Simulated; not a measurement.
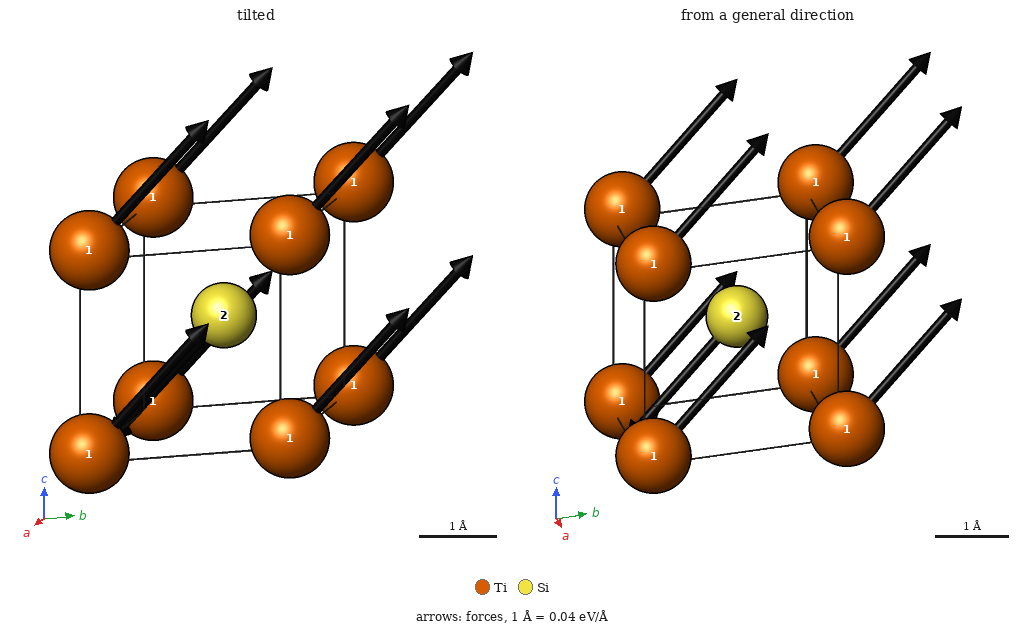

We look at a spheres-only model of the crystal slightly off an axis and from a general direction. Thin lines show the simulation cell, with boundary atoms drawn in all their periodic places. The arrows are the computed forces on the atoms.

System: TiSi. Electronic-structure method: DFT PBEsol, scalar-relativistic, plane waves, PAW. Parameters: a cutoff energy of 420 eV, a 12×18×18 mesh of k-points, Gaussian smearing of 0.15 eV, no spin polarisation.

Is this an equilibrium geometry?

Answer. No. The atoms still feel forces of up to about 0.077 eV/Å, above a usual threshold of 0.01 to 0.03 eV/Å.

Which atom carries the strongest force?

Answer. Ti1 and Si2, about 0.077 eV/Å.

The structure comes from a structure listed in the Materials Project. The cell was then strained or its atoms displaced on purpose. A calculation with the program used it as input.

Timing: the PBEsol single point behind this (2 atoms in its input) took 31 s on one thread of Arm Neoverse V1, with a peak memory of 0.53 GiB. The host was shared with other jobs. The program was a development build.
